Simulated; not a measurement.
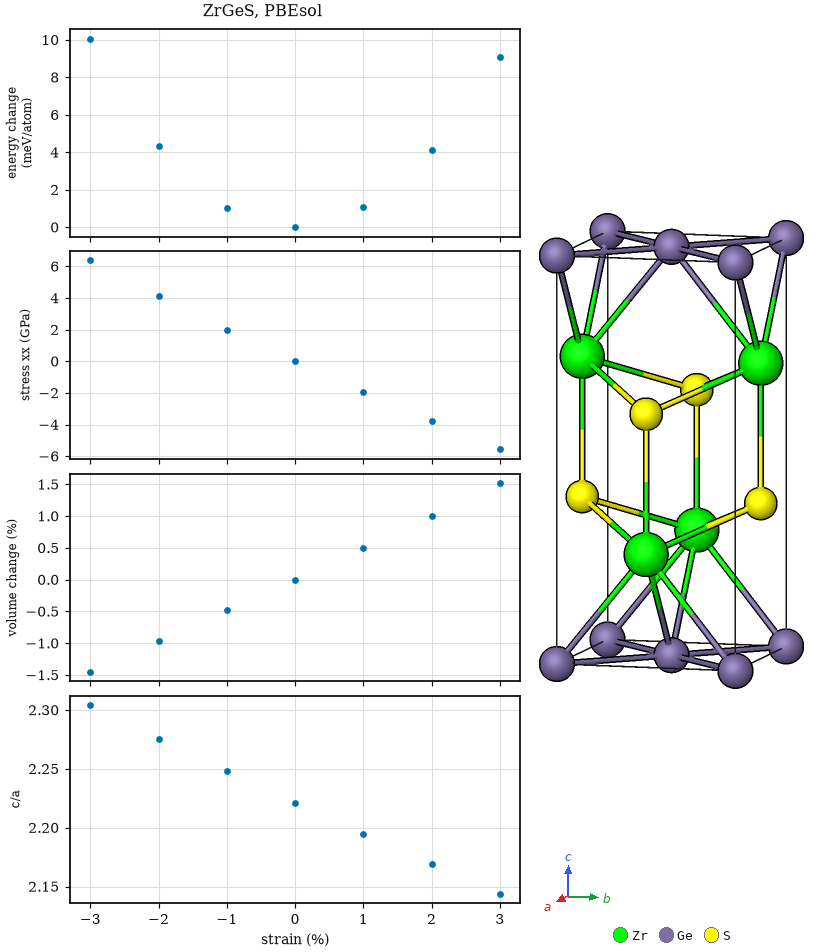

The plot gives the computed energy change, stress xx, volume change and c/a against strain for ZrGeS, space group P4/nmm (No. 129). The cell is drawn beside the plot.

Starting cell:
```
CELL_PARAMETERS angstrom
3.60008 0.00000 0.00000
0.00000 3.60008 0.00000
0.00000 0.00000 7.99582
ATOMIC_POSITIONS crystal
Zr 0.00000 0.50000 0.27654
Zr 0.50000 0.00000 0.72346
Ge 0.00000 0.00000 0.00000
Ge 0.50000 0.50000 0.00000
S 0.00000 0.50000 0.62014
S 0.50000 0.00000 0.37986
```

Method: energy, stress and cell of a relaxed crystal along a series of strains, atoms and what the cell freedom names relaxed within the symmetry; stress is positive in compression; plane waves with PAW datasets, Γ-centred k mesh; energies extrapolated to zero smearing. Level: PBEsol, no spin polarisation.

wave cutoff 420 eV; k mesh 10×10×6; occupations Gaussian; smearing width 0.1 eV; strain kind uniaxial along a; cell freedom lengths b and c free, angles held.

### Is the starting structure at a minimum along this coordinate?

Yes: the energy rises on both sides of the starting structure, which is therefore a minimum along this path.

### Read off the course of the stress xx.

It falls from 6.38 GPa at strain −3 % to −5.55 GPa at 3 %, and changes sign near 0 %.

### What does the volume change do across the range?

It rises from −1.45 % at strain −3 % to 1.52 % at 3 %.

Wall-clock times with 6 atoms in the input: PBEsol single point, 21 s; PBEsol cell relaxation (6 runs), 1.9 to 2.8 min each. They ran on one thread of Arm Neoverse V2. Launch command: `dft run input.yaml --threads 1 --pin off --max-ram 2560MiB --backend cpu --events-out ev --progress --plain --runs-dir out`. Each time covers all that its run computed. The hosts were shared, and the program was a development build.
